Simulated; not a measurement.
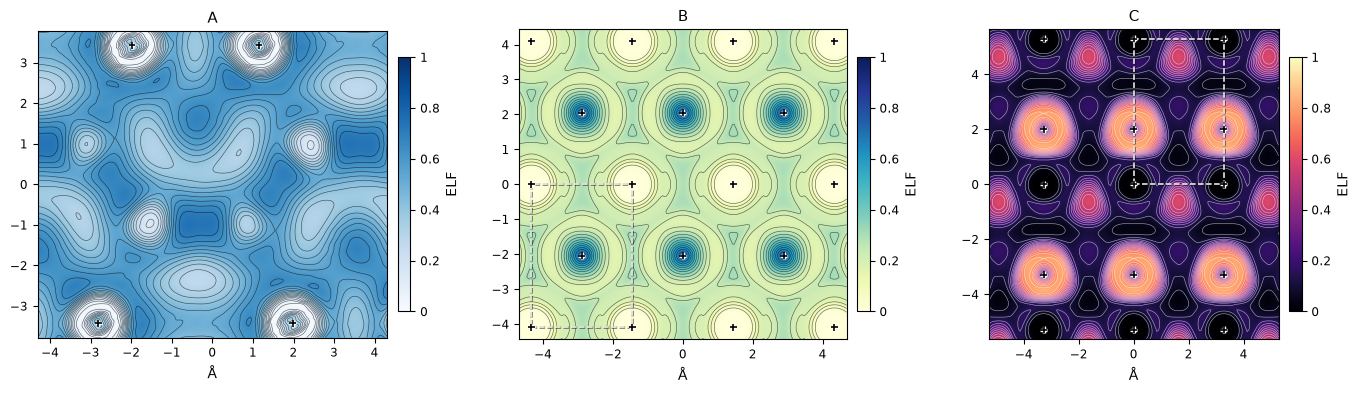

The ELF of 3 systems, each on a plane through atoms (crosses mark nuclei in the plane).

All numbers below come from an electronic-structure code, DFT PBE, scalar-relativistic, plane waves, PAW.

System 1: Al (cell with a defect), the (001) plane of the calculation cell. Computed without spin polarisation.

System 2: ZnO, the (010) plane of the conventional cell. Space group P6₃mc; a structure from a database of computed crystals, not necessarily the ambient phase.

```yaml
crystal:
  lattice:
    - [3.27939, 0.00000, 0.00000]
    - [-1.63970, 2.84004, 0.00000]
    - [0.00000, 0.00000, 5.29323]
  atoms:
    - { symbol: Zn, position: [0.66667, 0.33333, 0.50060] }
    - { symbol: Zn, position: [0.33333, 0.66667, 0.00060] }
    - { symbol: O, position: [0.66667, 0.33333, 0.87971] }
    - { symbol: O, position: [0.33333, 0.66667, 0.37971] }
```

System 3: ZnNi, the (110) plane of the conventional cell. Space group Pm-3m; the program warned that a starting moment wasn't kept; spin-polarised, but the moments vanished.

### Match each panel to its system.

Panel A is system 1, Al: the plane holds Al. Panel B is system 3, ZnNi: the plane holds Zn and Ni. Zn–Ni (2.50 Å): the ELF is about 0.25 at the midpoint (no localised pair shows between them). Panel C is system 2, ZnO: the plane holds Zn and O. Zn–O (2.01 Å): the ELF peaks at about 0.85 in the valence shell of O, 0.6 Å from its nucleus, and is about 0.25 at the midpoint; no localised pair shows between them.

Wall-clock times: PBE cell relaxation (2 runs, 2 to 4 atoms), 13 to 41 s each on 1 to 4 threads; PBE relaxation (23 atoms), 73 s on 4 threads. They ran on Arm Neoverse V1. Launch command of the longest: `dft run input.yaml --threads 4 --pin off --max-ram 9216MiB --backend cpu --events-out ev --progress --plain --runs-dir out`. This isn't a like-for-like benchmark. The hosts were shared, so the times are rough. The program was a development build.
